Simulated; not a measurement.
CsHgCl3: several calculations on one system

**1. Relaxation**

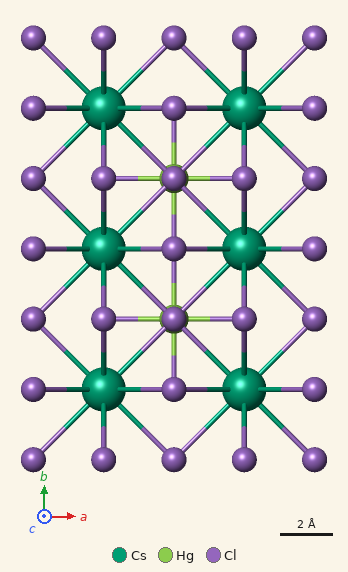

Starting structure of crystalline CsHgCl₃ (set up in Pm-3m). A ball-and-stick model of the cell of the calculation, repeated 1 × 2 × 1 with one cell outlined, seen along the c axis.

Computed with DFT PBE, scalar-relativistic, plane waves, PAW.

Input file:
```yaml
crystal:
  lattice:
    - [5.44, 0.0, 0.0]
    - [0.0, 5.44, 0.0]
    - [0.0, 0.0, 5.44]
  atoms:
    - { symbol: Cs, position: [0.0, 0.0, 0.0] }
    - { symbol: Hg, position: [0.5, 0.5, 0.5] }
    - { symbol: Cl, position: [0.0, 0.5, 0.5] }
    - { symbol: Cl, position: [0.5, 0.0, 0.5] }
    - { symbol: Cl, position: [0.5, 0.5, 0.0] }
basis:
  ecutwfc: 420
kpoints:
  mp_grid: { grid: [8, 8, 8] }
hamiltonian:
  xc: pbe
scf:
  occupations: { method: gaussian, width: 0.1 }
output:
  forces: true
  stress: true
  eigenvalues: true
  write_density: true
  write_potential: true
  elf: true
  volumetric_format: npy
relax:
  adjacent_minimum: "off"
  f_tol: 0.005
  max_steps: 80
  cell: { stress_tol: 0.05 }
```

Command:
```bash
dft run input.yaml --threads 1 --pin off --max-ram 2560MiB --backend cpu --events-out ev --progress --plain --runs-dir out
```

What does the optimiser find from here?

Answer. No atom moves by more than 0.005 Å relative to the cell. Cell: a = b = c 5.440 → 5.396 Å (−0.8 %). Volume −2.4 %. Some distances before and after: Cs1–Cl3 3.847 → 3.816 Å, Hg2–Cl3 2.720 → 2.698 Å. The space group stays Pm-3m (No. 221). After 2 accepted moves (3 points after the start) the energy has fallen by 1.5 meV per atom. All forces vanish by symmetry, so only the cell relaxes. The pressure goes from −0.63 to 0.01 GPa. The SCF was repeated once at an unchanged geometry on a basis and grid sized afresh for the cell, which shifted the energy by 0.1 meV per atom at most.

**2. Relaxation**

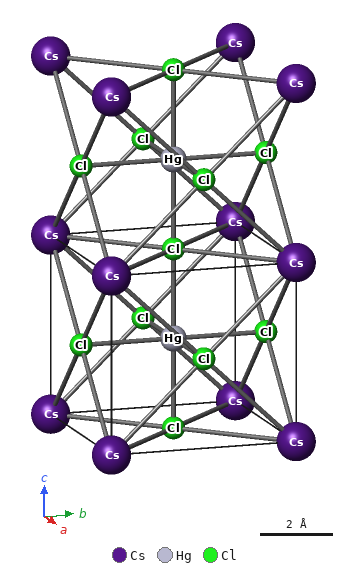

This is the input geometry for a relaxation of a crystal of CsHgCl3 (set up in P4/mmm). Style: ball-and-stick. Shown: the cell of the calculation, repeated 1 × 1 × 2 with one cell outlined, slightly off an axis.

Case: uniaxial strain along c of -4.5 %; a, b and atoms relaxed.

All numbers below come from an electronic-structure code, DFT PBE, scalar-relativistic, plane waves, PAW.

Input file:
```yaml
crystal:
  lattice:
    - [5.4566565591, 0.0, 0.0]
    - [0.0, 5.4566565591, 0.0]
    - [0.0, 0.0, 5.1531342536]
  atoms:
    - { symbol: Cs, position: [0.0, 0.0, 0.0] }
    - { symbol: Hg, position: [0.5, 0.5, 0.5] }
    - { symbol: Cl, position: [0.0, 0.5, 0.5] }
    - { symbol: Cl, position: [0.5, 0.0, 0.5] }
    - { symbol: Cl, position: [0.5, 0.5, 0.0] }
basis:
  ecutwfc: 420
kpoints:
  mp_grid: { grid: [8, 8, 8] }
hamiltonian:
  xc: pbe
scf:
  occupations: { method: gaussian, width: 0.1 }
output:
  forces: true
  stress: true
  eigenvalues: true
relax:
  adjacent_minimum: "off"
  f_tol: 0.008
  max_steps: 40
  cell: { stress_tol: 0.015, fix: [c, angles] }
```

Command:
```bash
dft run input.yaml --threads 1 --pin off --max-ram 2560MiB --backend cpu --events-out ev --progress --plain --runs-dir out
```

Question: What does the optimiser find from here?

Answer: After 2 accepted moves (3 points after the start) the energy has fallen by 0.2 meV per atom. All forces vanish by symmetry, so only the cell relaxes. Pressure: 0.86 GPa at the start and 0.61 GPa at the end. The SCF was repeated once at an unchanged geometry on a basis and grid sized afresh for the cell, which shifted the energy by less than 0.05 meV per atom at most. The atoms keep their places relative to the cell (all moves are under 0.005 Å). Cell: a = b 5.457 → 5.480 Å (+0.4 %), c unchanged at 5.153 Å. Volume +0.9 %. Near-neighbour distances that change, for instance: Cs1–Cl5 3.858 → 3.875 Å, Hg2–Cl3 2.728 → 2.740 Å, Cs1–Cl3 3.753 → 3.761 Å. Cost: 91 s on 1 thread of Arm Neoverse V1 (shared host), peak memory 0.58 GiB.

History of the run:

```
step  E − E(0), meV/atom  pressure, GPa  volume, Å³/atom                      note
   0                0.00           0.86           30.687                          
   1               -0.17           0.72           30.830                          
   2               -0.21           0.61           30.952                          
   3               -0.23           0.61           30.952  same geometry, new basis
```

**3. A change**

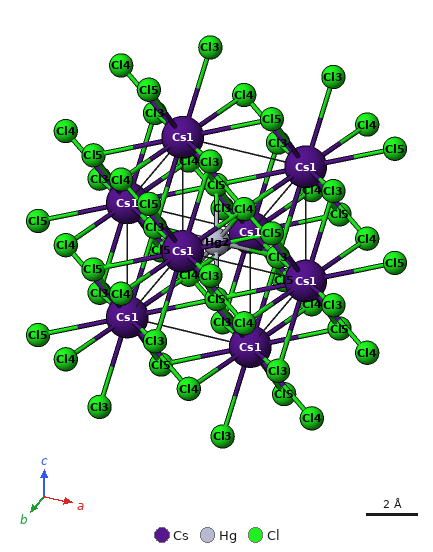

This is solid CsHgCl₃ (set up in Pm-3m). The picture is a ball-and-stick view of the cell of the calculation, seen from a free direction.

All numbers below come from an electronic-structure code, DFT PBE, scalar-relativistic, plane waves, PAW. Set-up: plane-wave cutoff 420 eV; k-point mesh 8 × 8 × 8; occupations gaussian; smearing width 0.1 eV; no spin polarisation.

Change: Uniaxial strain along c, +4.5 %, is applied. The a and b axes and the atoms are relaxed.

The input:
```yaml
crystal:
  lattice:
    - [5.3352476369, 0.0, 0.0]
    - [0.0, 5.3352476369, 0.0]
    - [0.0, 0.0, 5.6387699424]
  atoms:
    - { symbol: Cs, position: [0.0, 0.0, 0.0] }
    - { symbol: Hg, position: [0.5, 0.5, 0.5] }
    - { symbol: Cl, position: [0.0, 0.5, 0.5] }
    - { symbol: Cl, position: [0.5, 0.0, 0.5] }
    - { symbol: Cl, position: [0.5, 0.5, 0.0] }
basis:
  ecutwfc: 420
kpoints:
  mp_grid: { grid: [8, 8, 8] }
hamiltonian:
  xc: pbe
scf:
  occupations: { method: gaussian, width: 0.1 }
output:
  forces: true
  stress: true
  eigenvalues: true
relax:
  adjacent_minimum: "off"
  f_tol: 0.008
  max_steps: 40
  cell: { stress_tol: 0.015, fix: [c, angles] }
```

Run as
```bash
dft run input.yaml --threads 1 --pin off --max-ram 2560MiB --backend cpu --events-out ev --progress --plain --runs-dir out
```

What is the effect?

Answer. Cell: a = b 5.396 → 5.329 Å (−1.2 %), c 5.396 → 5.639 Å (+4.5 %). Volume +1.9 %. The atoms keep their places relative to the cell (all moves are under 0.005 Å). Near-neighbour distances before and after: Cl–Hg 2.698 → 2.664 to 2.819 Å, Cl–Cs 3.816 → 3.768 to 3.879 Å. The space group (tolerance 0.01 Å) goes from Pm-3m (No. 221) to P4/mmm (No. 123). It costs 5.1 meV per atom. Pressure: 0.0 GPa before, −0.4 GPa after. The principal stresses (compression positive) are −1.1 GPa along c and none across it.

The changed structure in the same view:

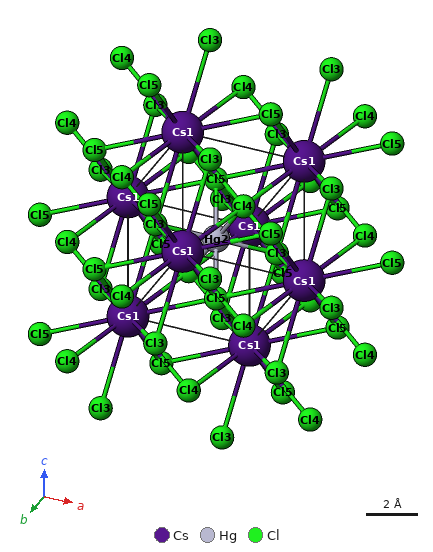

**4. Series**

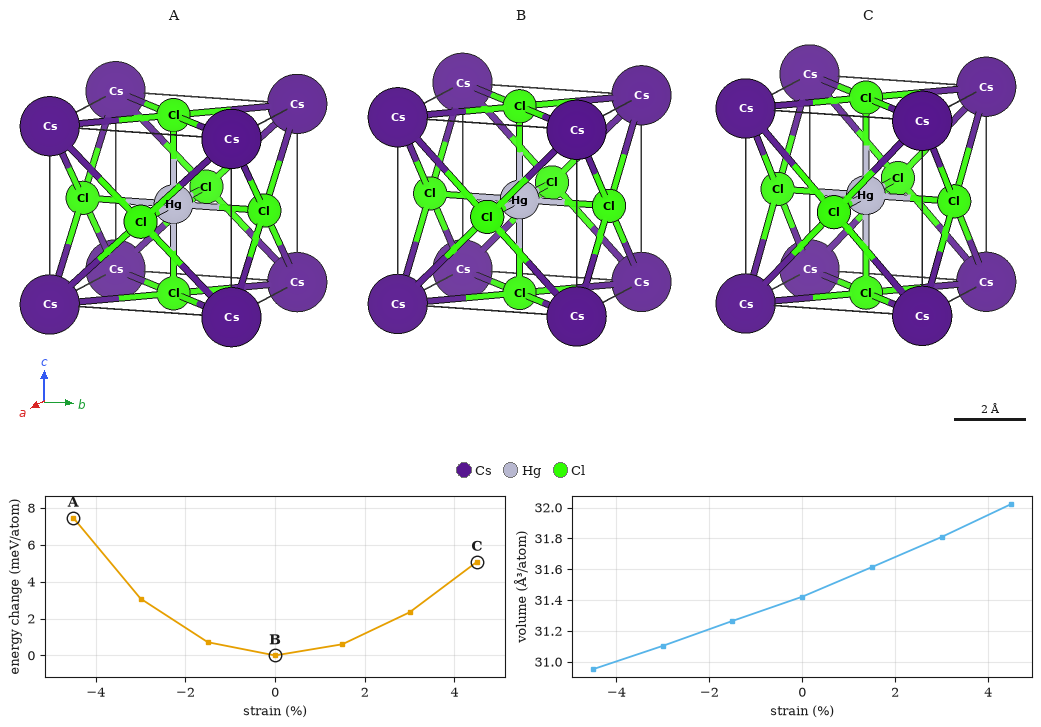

Members of a series of calculations on a crystal of CsHgCl3 (set up in Pm-3m), marked on the first curve. Style: ball-and-stick. Shown: the cell of the calculation, slightly off an axis.

Method: DFT PBE, scalar-relativistic, plane waves, PAW. Settings: plane-wave cutoff 420 eV; k-point mesh 8 × 8 × 8; occupations gaussian; smearing width 0.1 eV; no spin polarisation.

### Which kind of strain is it, and how does the structure respond?

Uniaxial strain along c; a, b and atoms relaxed. A (strain −4.5 %): energy change 7.5 meV/atom, volume 30.95 Å³ per atom. B (strain 0.0 %): energy change 0.0 meV/atom, volume 31.42 Å³ per atom. C (strain 4.5 %): energy change 5.1 meV/atom, volume 32.02 Å³ per atom. The rest compares A with C. The drawn cell changes as follows: a = b 5.480 → 5.329 Å (−2.8 %), c 5.153 → 5.639 Å (+9.4 %); the volume changes by +3.5 %. Some distances before and after: Cl–Hg 2.577 → 2.819 Å, Cl–Cs 3.761 → 3.879 Å, Cl–Cs 3.875 → 3.768 Å.
